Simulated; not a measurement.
## Field-gradient calculation, with input and output: TiO2 (part 2 of 2)

The same run, continued: TiO2 (Pbca, 24 atoms in the cell); DFT, PBE, plane waves, PAW, no spin polarisation; cutoff 420 eV, 5×3×4 k-mesh, Fermi–Dirac smearing of 0.02 eV. The structure derives from an entry of the Crystallography Open Database.

Geometry of the input (Å; fractional positions):
```
5.1450  0.0000  0.0000
0.0000  9.1850  0.0000
0.0000  0.0000  5.4470
Ti 0.1270  0.1270  0.8870
Ti 0.6270  0.3730  0.1130
Ti 0.8730  0.6270  0.6130
Ti 0.3730  0.8730  0.3870
Ti 0.8730  0.8730  0.1130
Ti 0.3730  0.6270  0.8870
Ti 0.1270  0.3730  0.3870
Ti 0.6270  0.1270  0.6130
O  0.4650  0.2300  0.8950
O  0.9650  0.2700  0.1050
O  0.5350  0.7300  0.6050
O  0.0350  0.7700  0.3950
O  0.5350  0.7700  0.1050
O  0.0350  0.7300  0.8950
O  0.4650  0.2700  0.3950
O  0.9650  0.2300  0.6050
O  0.8200  0.0100  0.8450
O  0.3200  0.4900  0.1550
O  0.1800  0.5100  0.6550
O  0.6800  0.9900  0.3450
O  0.1800  0.9900  0.1550
O  0.6800  0.5100  0.8450
O  0.8200  0.4900  0.3450
O  0.3200  0.0100  0.6550
```

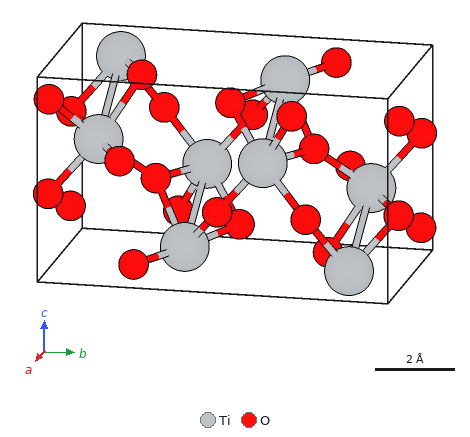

Figure 1. The structure as given in the input (ball-and-stick view of the cell of the calculation, seen slightly off an axis).

## What the program printed, continued
```
--- PAW observables at the nuclei: V_zz in 10²¹ V/m², potentials from the cell's mean, atoms counted from 1 ---
  atom   1  Ti V_zz =    +1.376191   η = 0.1891   by run symmetry: allowed   C_q = +8.2192 MHz
            electrostatic potential = -2526.642910 V   contact ρ = 56792.096298 e/Å³
  atom   2  Ti V_zz =    +1.376191   η = 0.1891   by run symmetry: allowed   C_q = +8.2192 MHz
            electrostatic potential = -2526.642910 V   contact ρ = 56792.096298 e/Å³
  atom   3  Ti V_zz =    +1.376191   η = 0.1891   by run symmetry: allowed   C_q = +8.2192 MHz
            electrostatic potential = -2526.642910 V   contact ρ = 56792.096298 e/Å³
  atom   4  Ti V_zz =    +1.376191   η = 0.1891   by run symmetry: allowed   C_q = +8.2192 MHz
            electrostatic potential = -2526.642910 V   contact ρ = 56792.096298 e/Å³
  atom   5  Ti V_zz =    +1.376191   η = 0.1891   by run symmetry: allowed   C_q = +8.2192 MHz
            electrostatic potential = -2526.642910 V   contact ρ = 56792.096298 e/Å³
  atom   6  Ti V_zz =    +1.376191   η = 0.1891   by run symmetry: allowed   C_q = +8.2192 MHz
            electrostatic potential = -2526.642910 V   contact ρ = 56792.096298 e/Å³
  atom   7  Ti V_zz =    +1.376191   η = 0.1891   by run symmetry: allowed   C_q = +8.2192 MHz
            electrostatic potential = -2526.642910 V   contact ρ = 56792.096298 e/Å³
  atom   8  Ti V_zz =    +1.376191   η = 0.1891   by run symmetry: allowed   C_q = +8.2192 MHz
            electrostatic potential = -2526.642910 V   contact ρ = 56792.096298 e/Å³
  atom   9  O  V_zz =    +2.400462   η = 0.7337   by run symmetry: allowed   C_q = -1.4847 MHz
            electrostatic potential = -624.296193 V   contact ρ = 2157.408056 e/Å³
  atom  10  O  V_zz =    +2.400462   η = 0.7337   by run symmetry: allowed   C_q = -1.4847 MHz
            electrostatic potential = -624.296193 V   contact ρ = 2157.408056 e/Å³
  atom  11  O  V_zz =    +2.400462   η = 0.7337   by run symmetry: allowed   C_q = -1.4847 MHz
            electrostatic potential = -624.296193 V   contact ρ = 2157.408056 e/Å³
  atom  12  O  V_zz =    +2.400462   η = 0.7337   by run symmetry: allowed   C_q = -1.4847 MHz
            electrostatic potential = -624.296193 V   contact ρ = 2157.408056 e/Å³
  atom  13  O  V_zz =    +2.400462   η = 0.7337   by run symmetry: allowed   C_q = -1.4847 MHz
            electrostatic potential = -624.296193 V   contact ρ = 2157.408056 e/Å³
  atom  14  O  V_zz =    +2.400462   η = 0.7337   by run symmetry: allowed   C_q = -1.4847 MHz
            electrostatic potential = -624.296193 V   contact ρ = 2157.408056 e/Å³
  atom  15  O  V_zz =    +2.400462   η = 0.7337   by run symmetry: allowed   C_q = -1.4847 MHz
            electrostatic potential = -624.296193 V   contact ρ = 2157.408056 e/Å³
  atom  16  O  V_zz =    +2.400462   η = 0.7337   by run symmetry: allowed   C_q = -1.4847 MHz
            electrostatic potential = -624.296193 V   contact ρ = 2157.408056 e/Å³
  atom  17  O  V_zz =    +2.109024   η = 0.4700   by run symmetry: allowed   C_q = -1.3045 MHz
            electrostatic potential = -624.139181 V   contact ρ = 2157.579081 e/Å³
  atom  18  O  V_zz =    +2.109024   η = 0.4700   by run symmetry: allowed   C_q = -1.3045 MHz
            electrostatic potential = -624.139181 V   contact ρ = 2157.579081 e/Å³
  atom  19  O  V_zz =    +2.109024   η = 0.4700   by run symmetry: allowed   C_q = -1.3045 MHz
            electrostatic potential = -624.139181 V   contact ρ = 2157.579081 e/Å³
  atom  20  O  V_zz =    +2.109024   η = 0.4700   by run symmetry: allowed   C_q = -1.3045 MHz
            electrostatic potential = -624.139181 V   contact ρ = 2157.579081 e/Å³
  atom  21  O  V_zz =    +2.109024   η = 0.4700   by run symmetry: allowed   C_q = -1.3045 MHz
            electrostatic potential = -624.139181 V   contact ρ = 2157.579081 e/Å³
  atom  22  O  V_zz =    +2.109024   η = 0.4700   by run symmetry: allowed   C_q = -1.3045 MHz
            electrostatic potential = -624.139181 V   contact ρ = 2157.579081 e/Å³
  atom  23  O  V_zz =    +2.109024   η = 0.4700   by run symmetry: allowed   C_q = -1.3045 MHz
            electrostatic potential = -624.139181 V   contact ρ = 2157.579081 e/Å³
  atom  24  O  V_zz =    +2.109024   η = 0.4700   by run symmetry: allowed   C_q = -1.3045 MHz
            electrostatic potential = -624.139181 V   contact ρ = 2157.579081 e/Å³
--- Band table (eV; the first three rows and the last of 18) ---
  k-point 0: bands = ["-48.1943", "-48.1862", "-48.1703", "-48.1623", "-48.1505", "-48.1493", "-48.1304", "-48.1291", "-24.6933", "-24.6675", "-24.6559", "-24.6103", "-24.6057", "-24.5788", "-24.5184", "-24.4843", "-24.4645", "-24.4503", "-24.4457", "-24.4231", "-24.4220", "-24.3980", "-24.3889", "-24.3505", "-24.3427", "-24.3425", "-24.3129", "-24.3112", "-24.3039", "-24.2943", "-24.2921", "-24.2878", "-9.5450", "-8.9077", "-8.7650", "-8.5428", "-8.3203", "-8.3047", "-8.2991", "-8.2862", "-8.0685", "-8.0350", "-7.9846", "-7.9609", "-7.8972", "-7.8276", "-7.7566", "-7.7140", "3.3855", "3.3965", "3.7467", "3.7633", "3.9209", "3.9301", "3.9586", "4.0210", "4.1697", "4.1722", "4.2883", "4.2951", "4.3404", "4.4697", "4.4863", "4.7637", "4.8108", "4.9994", "5.0981", "5.1084", "5.1254", "5.1412", "5.4704", "5.5855", "5.7463", "5.8743", "5.9416", "6.0099", "6.0963", "6.1101", "6.4355", "6.4591", "6.5063", "6.5946", "6.9105", "6.9256", "7.0907", "7.2095", "7.5161", "7.6428", "7.7133", "7.7746", "7.7800", "7.8345", "7.8639", "7.9300", "8.0040", "8.2484", "10.3983", "11.0722", "11.1273", "11.1377", "11.1492", "11.1677", "11.2054", "11.2875", "11.4473", "11.6766", "11.6819", "11.7289", "11.7638", "11.8152", "11.8319", "11.9213", "11.9245", "12.0457", "12.0874", "12.1065", "12.3667", "12.4037", "12.7226", "12.9383"]
  k-point 1: bands = ["-48.1910", "-48.1847", "-48.1742", "-48.1704", "-48.1458", "-48.1431", "-48.1318", "-48.1314", "-24.6894", "-24.6669", "-24.6575", "-24.6434", "-24.5809", "-24.5525", "-24.5154", "-24.5028", "-24.4640", "-24.4597", "-24.4439", "-24.4359", "-24.4128", "-24.3970", "-24.3884", "-24.3632", "-24.3385", "-24.3343", "-24.3216", "-24.3161", "-24.2968", "-24.2903", "-24.2899", "-24.2848", "-9.3928", "-8.9233", "-8.8375", "-8.5450", "-8.4559", "-8.3275", "-8.3264", "-8.2360", "-8.0793", "-7.9991", "-7.9493", "-7.9055", "-7.8857", "-7.8243", "-7.8044", "-7.7494", "3.4819", "3.5373", "3.6201", "3.6783", "3.8055", "3.8289", "3.9416", "4.2185", "4.2253", "4.3679", "4.3719", "4.4045", "4.4063", "4.6041", "4.6404", "4.6978", "4.7042", "4.8446", "5.1564", "5.1771", "5.1849", "5.3482", "5.4284", "5.4940", "5.6261", "5.7783", "5.9137", "5.9944", "6.1242", "6.4235", "6.4617", "6.5838", "6.6604", "6.7652", "6.9114", "7.0024", "7.1021", "7.1448", "7.2111", "7.2864", "7.3239", "7.4889", "7.5597", "7.7077", "7.7720", "7.7721", "7.8728", "8.0849", "10.9256", "11.0083", "11.1246", "11.1471", "11.1967", "11.2672", "11.2786", "11.3220", "11.3520", "11.5467", "11.5591", "11.5954", "11.7254", "11.8727", "11.8935", "12.0676", "12.1067", "12.1807", "12.1890", "12.2645", "12.2951", "12.4460", "12.4647", "12.8265"]
  k-point 2: bands = ["-48.1821", "-48.1821", "-48.1804", "-48.1804", "-48.1377", "-48.1377", "-48.1360", "-48.1360", "-24.6745", "-24.6745", "-24.6621", "-24.6621", "-24.5380", "-24.5380", "-24.5243", "-24.5243", "-24.4650", "-24.4650", "-24.4493", "-24.4493", "-24.3975", "-24.3975", "-24.3829", "-24.3829", "-24.3281", "-24.3281", "-24.3273", "-24.3273", "-24.2905", "-24.2905", "-24.2839", "-24.2839", "-8.9983", "-8.9983", "-8.9169", "-8.9169", "-8.3640", "-8.3640", "-8.2762", "-8.2762", "-7.9724", "-7.9724", "-7.9504", "-7.9504", "-7.8411", "-7.8411", "-7.8143", "-7.8143", "3.5636", "3.5636", "3.6499", "3.6499", "3.9327", "3.9327", "3.9335", "3.9335", "4.2896", "4.2896", "4.3842", "4.3842", "4.5398", "4.5398", "4.6814", "4.6814", "4.9938", "4.9938", "5.0330", "5.0330", "5.6659", "5.6659", "5.6958", "5.6958", "5.7312", "5.7312", "6.0674", "6.0674", "6.0904", "6.0904", "6.2013", "6.2013", "6.5231", "6.5231", "6.8324", "6.8324", "7.2176", "7.2176", "7.2243", "7.2243", "7.3875", "7.3875", "7.5436", "7.5436", "7.6206", "7.6206", "7.6836", "7.6836", "11.0280", "11.0280", "11.0535", "11.0535", "11.2990", "11.2990", "11.3329", "11.3329", "11.6022", "11.6022", "11.6609", "11.6609", "11.7526", "11.7526", "11.9872", "11.9872", "12.1090", "12.1090", "12.2930", "12.2930", "12.4328", "12.4328", "12.5646", "12.5646"]
  k-point 17: bands = ["-48.1718", "-48.1718", "-48.1713", "-48.1713", "-48.1468", "-48.1468", "-48.1463", "-48.1463", "-24.6445", "-24.6445", "-24.6324", "-24.6324", "-24.5816", "-24.5816", "-24.5636", "-24.5636", "-24.4538", "-24.4538", "-24.4507", "-24.4507", "-24.3706", "-24.3706", "-24.3616", "-24.3616", "-24.3381", "-24.3381", "-24.3312", "-24.3312", "-24.2992", "-24.2992", "-24.2987", "-24.2987", "-8.8019", "-8.8019", "-8.7613", "-8.7613", "-8.3645", "-8.3645", "-8.3358", "-8.3358", "-8.0899", "-8.0899", "-8.0549", "-8.0549", "-7.8859", "-7.8859", "-7.8707", "-7.8707", "3.5482", "3.5482", "3.6427", "3.6427", "3.8073", "3.8073", "3.9387", "3.9387", "4.3807", "4.3807", "4.4560", "4.4560", "4.5576", "4.5576", "4.6818", "4.6818", "5.1197", "5.1197", "5.2333", "5.2333", "5.4826", "5.4826", "5.5961", "5.5961", "5.8597", "5.8597", "6.0116", "6.0116", "6.2400", "6.2400", "6.4091", "6.4091", "6.6183", "6.6183", "6.7293", "6.7293", "6.9578", "6.9578", "7.0336", "7.0336", "7.2750", "7.2750", "7.3441", "7.3441", "7.6623", "7.6623", "7.7521", "7.7521", "11.0780", "11.0780", "11.2045", "11.2045", "11.3013", "11.3013", "11.3997", "11.3997", "11.5081", "11.5081", "11.5573", "11.5573", "11.8950", "11.8950", "11.9261", "11.9261", "12.2276", "12.2276", "12.3223", "12.3223", "12.3605", "12.3605", "12.4236", "12.4236"]
--- Löwdin populations: 24 sites ---
  site symbol       q [e]
     0     Ti     10.6484
     1     Ti     10.6484
     2     Ti     10.6484
     3     Ti     10.6484
     4     Ti     10.6484
     5     Ti     10.6484
     6     Ti     10.6484
     7     Ti     10.6484
     8      O      6.6647
     9      O      6.6647
    10      O      6.6647
    11      O      6.6647
    12      O      6.6647
    13      O      6.6647
    14      O      6.6647
    15      O      6.6647
    16      O      6.6078
    17      O      6.6078
    18      O      6.6078
    19      O      6.6078
    20      O      6.6078
    21      O      6.6078
    22      O      6.6078
    23      O      6.6078
  spilling = 0.003296 (of n_electrons = 192.000000)
```

## File populations.tsv
```
# site	symbol	l	j	q
# orbitals = lowdin
# n_electrons = 192.000000
# spilling = 0.003296
0	Ti	0_3S	-	1.926906
0	Ti	0_4S	-	0.440715
0	Ti	1_3P	-	5.987247
0	Ti	2_3D	-	2.293541
1	Ti	0_3S	-	1.926906
1	Ti	0_4S	-	0.440715
1	Ti	1_3P	-	5.987247
1	Ti	2_3D	-	2.293541
2	Ti	0_3S	-	1.926906
2	Ti	0_4S	-	0.440715
2	Ti	1_3P	-	5.987247
2	Ti	2_3D	-	2.293541
3	Ti	0_3S	-	1.926906
3	Ti	0_4S	-	0.440715
3	Ti	1_3P	-	5.987247
3	Ti	2_3D	-	2.293541
4	Ti	0_3S	-	1.926906
4	Ti	0_4S	-	0.440715
4	Ti	1_3P	-	5.987247
4	Ti	2_3D	-	2.293541
5	Ti	0_3S	-	1.926906
5	Ti	0_4S	-	0.440715
5	Ti	1_3P	-	5.987247
5	Ti	2_3D	-	2.293541
6	Ti	0_3S	-	1.926906
6	Ti	0_4S	-	0.440715
6	Ti	1_3P	-	5.987247
6	Ti	2_3D	-	2.293541
7	Ti	0_3S	-	1.926906
7	Ti	0_4S	-	0.440715
7	Ti	1_3P	-	5.987247
7	Ti	2_3D	-	2.293541
8	O	0_2S	-	1.760340
8	O	1_2P	-	4.904327
9	O	0_2S	-	1.760340
9	O	1_2P	-	4.904327
10	O	0_2S	-	1.760340
10	O	1_2P	-	4.904327
11	O	0_2S	-	1.760340
11	O	1_2P	-	4.904327
12	O	0_2S	-	1.760340
12	O	1_2P	-	4.904327
13	O	0_2S	-	1.760340
13	O	1_2P	-	4.904327
14	O	0_2S	-	1.760340
14	O	1_2P	-	4.904327
15	O	0_2S	-	1.760340
15	O	1_2P	-	4.904327
16	O	0_2S	-	1.750363
16	O	1_2P	-	4.857458
17	O	0_2S	-	1.750363
17	O	1_2P	-	4.857458
18	O	0_2S	-	1.750363
18	O	1_2P	-	4.857458
19	O	0_2S	-	1.750363
19	O	1_2P	-	4.857458
20	O	0_2S	-	1.750363
20	O	1_2P	-	4.857458
21	O	0_2S	-	1.750363
21	O	1_2P	-	4.857458
22	O	0_2S	-	1.750363
22	O	1_2P	-	4.857458
23	O	0_2S	-	1.750363
23	O	1_2P	-	4.857458
```

## Key numbers

| quantity | value |
| --- | --- |
| outcome | converged |
| space group (tolerance 0.01 Å) | Pbca (61) |
| electrons treated | 192 |
| free energy | −29109.2181 eV |
| Fermi energy | 9.322 eV |
| gap on the k-point mesh | 2.15 eV |
| pressure | 5.39 GPa |
| field gradient V_zz (10²¹ V/m²) | Ti 1.38, Ti 1.38, Ti 1.38, Ti 1.38, Ti 1.38, Ti 1.38, Ti 1.38, Ti 1.38 (the first 8 of 24 sites) |
| largest force (length of the vector) | 0.824 eV/Å |
| hardware | 1 thread of AMD EPYC (Zen 5), 192 GiB of memory available, shared host |
| wall time | 24 s |
| peak memory | 0.91 GiB |

## Notes

Settings noted for this run: basis.ecutrho_ratio = 6. The cell is under a pressure of 5.4 GPa at this level, so it is not at its volume of zero pressure.
